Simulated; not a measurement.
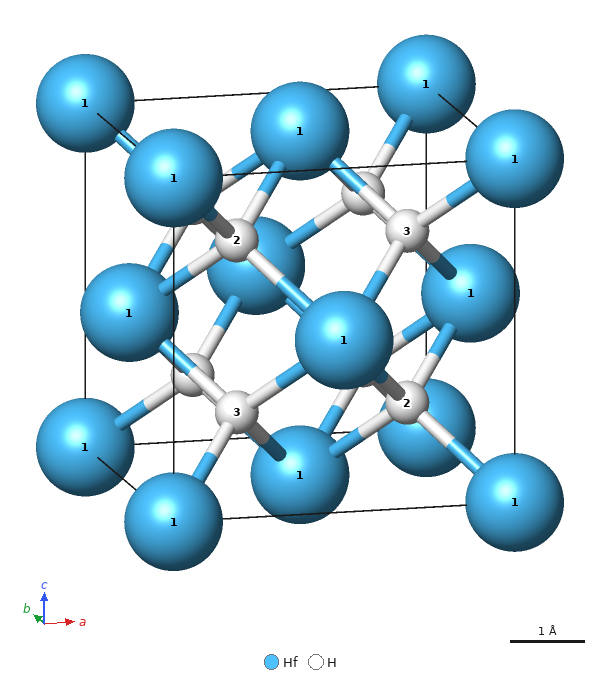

This is a symmetric starting cell of HfH2 (made from another compound by putting Hf in place of Zr). The picture is a ball-and-stick view of the conventional cell (4 times the calculation's cell), seen slightly off an axis. Lengths and directions refer to the drawn axes.

Method: DFT PBE, scalar-relativistic, plane waves, PAW. Set-up: plane-wave cutoff 420 eV; k-point mesh 16 × 16 × 16; occupations gaussian; smearing width 0.1 eV; no spin polarisation.

The variant: All lengths are scaled by −2.7 % (volume −7.8 %), the atoms keeping their fractional coordinates. No relaxation follows. The starting cell wasn't computed here and needn't be at equilibrium, so the pressure needn't be due to the change alone.

The input:
```yaml
crystal:
  lattice:
    - [0.0, 2.3450914305, 2.3450914305]
    - [2.3450914305, 0.0, 2.3450914305]
    - [2.3450914305, 2.3450914305, 0.0]
  atoms:
    - { symbol: Hf, position: [0.0, 0.0, 0.0] }
    - { symbol: H, position: [0.75, 0.75, 0.75] }
    - { symbol: H, position: [0.25, 0.25, 0.25] }
basis:
  ecutwfc: 420
kpoints:
  mp_grid: { grid: [16, 16, 16] }
hamiltonian:
  xc: pbe
scf:
  occupations: { method: gaussian, width: 0.1 }
output:
  forces: true
  stress: true
  eigenvalues: true
```

**What is the effect?**

The pressure is 3.7 GPa (not all of it need come from the change, since the unchanged cell can be under pressure at this level too). All forces vanish by symmetry. Some distances before and after: H–Hf 2.086 → 2.031 Å. The space group stays Fm-3m (No. 225).

The changed structure in the same view:

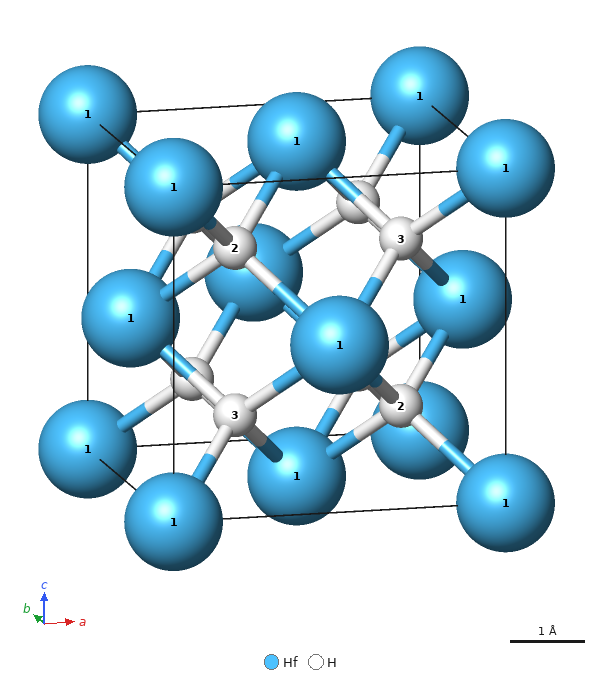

The PBE single point behind this (3 atoms in its input) took 1.9 s (wall time) on one thread (processor not recorded). The program was a development build.
